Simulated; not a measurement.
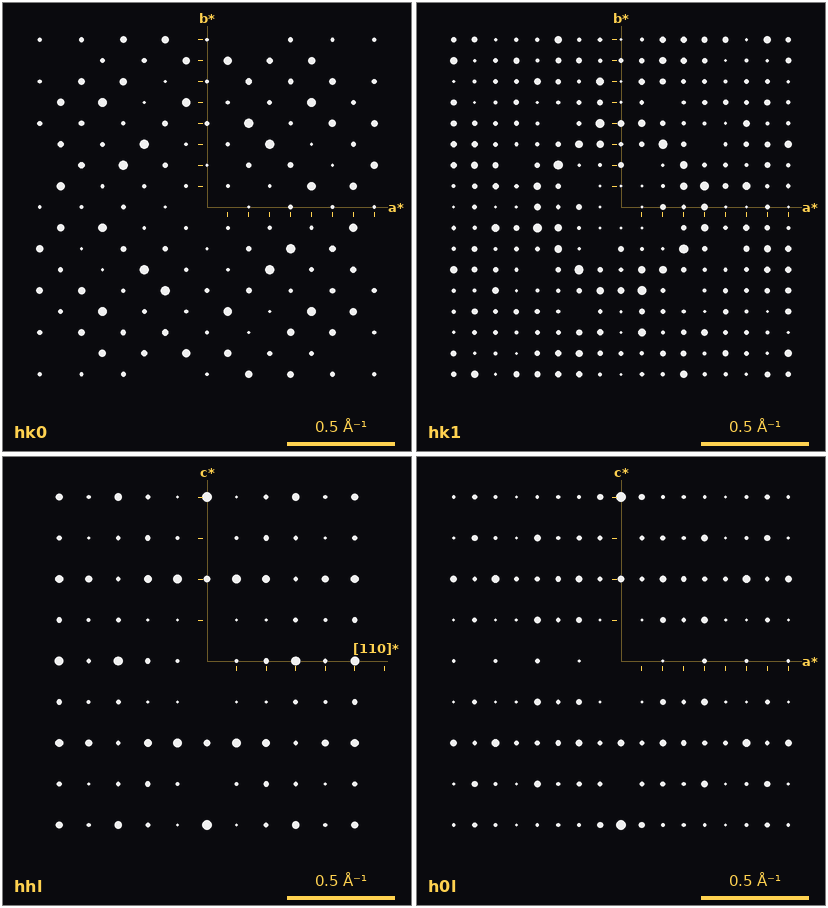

Simulated precession-type sections (X-rays; kinematic intensities, B = 0.5 Å²). The ticks mark integer indices of the conventional cell.

> Read the reciprocal cell and give the direct cell.

a* = 0.098, b* = 0.098, c* = 0.192 Å⁻¹; the cell is tetragonal with a = 10.22 Å, c = 5.21 Å.

> Which reflection conditions do the layers show?

Reflections are present only under these conditions. hkl: no condition; hk0: h + k = 2n; h0l: no condition; hhl: no condition; h00: h = 2n; 00l: l = 2n. The lattice is primitive (P). A few very weak reflections are below the display threshold.

> Which space groups fit?

The intensities have Laue symmetry 4/m (the hk0 layer shows 4, hk1 shows 4). With these conditions only P4_2/n (No. 86) fits. The compound is Ta3Si. Structure: the geometry relaxed with DFT PBE, scalar-relativistic, plane waves, PAW.

The PBE cell relaxation behind this (32 atoms in its input) took 5.4 min (wall time) on 4 threads of Intel Xeon 6975P-C (Granite Rapids), with a peak memory of 3.9 GiB. The host was shared, so the time is rough. The program was a development build.
